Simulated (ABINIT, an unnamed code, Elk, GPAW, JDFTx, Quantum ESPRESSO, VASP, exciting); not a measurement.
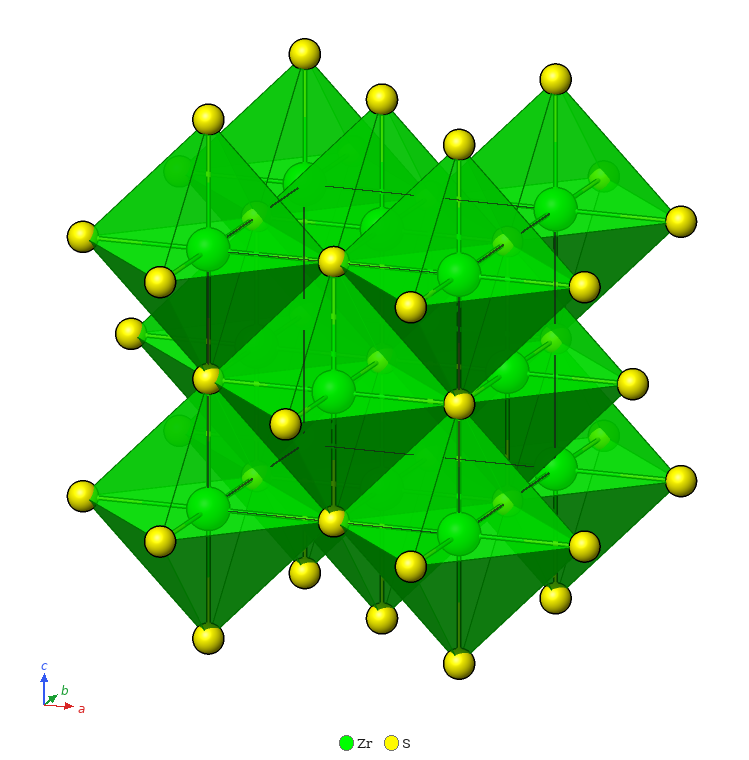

ZrS, rock salt (NaCl type), space group Fm-3m (No. 225), a = 5.250 Å, b = 5.250 Å, c = 5.250 Å, α = 90.00°, β = 90.00°, γ = 90.00° (18.09 Å³/atom). A polyhedral rendering, viewed slightly off an axis. The box is the conventional unit cell; atoms on or close to its faces, edges and corners are drawn wherever they repeat. Some neighbours outside the box are added. The cell is a structure as deposited in the Crystallography Open Database.

The cell was scaled uniformly, at fixed shape and fractional positions, in eight programs or potential sets. Alike in all runs: functional PBE; k mesh 9 × 9 × 9 on the run's cell of 2 atoms; occupations fermi-dirac, width 0.05 eV; no spin polarisation; no spin-orbit coupling.

Energies from GPAW (PAW data 1.2.1):

| volume (Å³/atom) | E − E(lowest point) (meV/atom) |
| --- | --- |
| 17.003 | 15.67 |
| 17.364 | 4.32 |
| 17.726 | 0.00 |
| 18.088 | 1.98 |
| 18.450 | 9.59 |
| 18.811 | 22.24 |
| 19.173 | 39.40 |

Q: What equilibrium volume and bulk modulus do these points give?

A: V0 = 17.79 Å³/atom (a0 = 5.221 Å), B0 = 134 GPa and B0′ = 4.5. V0 lies 1.7 % below the volume of the cell as given.

The same fit in all programs:

| program | V0 (Å³/atom) | a0 (Å) | B0 (GPa) | B0′ |
| --- | --- | --- | --- | --- |
| GPAW (PAW data 1.2.1) | 17.79 | 5.221 | 134 | 4.5 |
| ABINIT (JTH PAW PBE v2.0) | 17.85 | 5.227 | 133 | 4.4 |
| JDFTx (PseudoDojo 0.5 standard) | ? | ? | ? | ? |
| Elk (all-electron) | 17.87 | 5.229 | 134 | 4.5 |
| Quantum ESPRESSO (SSSP 1.3 efficiency) | 17.84 | 5.226 | 134 | 4.5 |
| unnamed code (unnamed-code PAW soft_1) | 17.86 | 5.228 | 134 | 4.5 |
| VASP (PBE potentials, release 64 Zr_sv, S) | 17.87 | 5.229 | 133 | 4.5 |
| exciting (all-electron) | 17.86 | 5.228 | 134 | 4.6 |

Q: What does JDFTx (PseudoDojo 0.5 standard) give?

A: V0 = 17.88 Å³/atom, a0 = 5.229 Å, B0 = 133 GPa and B0′ = 4.5. The other rows span 17.79 to 17.87 Å³/atom and 133 to 134 GPa.

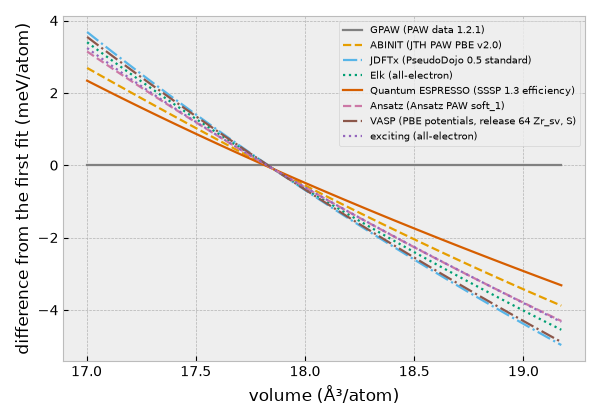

Each fitted curve, counted from its own minimum, less that of GPAW (PAW data 1.2.1). With one functional throughout, the spread comes from potentials, basis sets and numerical settings; B0′ is uncertain by a few tenths over so narrow a range.

Wall time with 2 atoms in the input: PBE equation of state in the unnamed code, 8.7 s on one thread. Time covers all that its run computed. The hosts were shared, so the times are rough. The unnamed code was a development build. The version of Quantum ESPRESSO was 7.5.
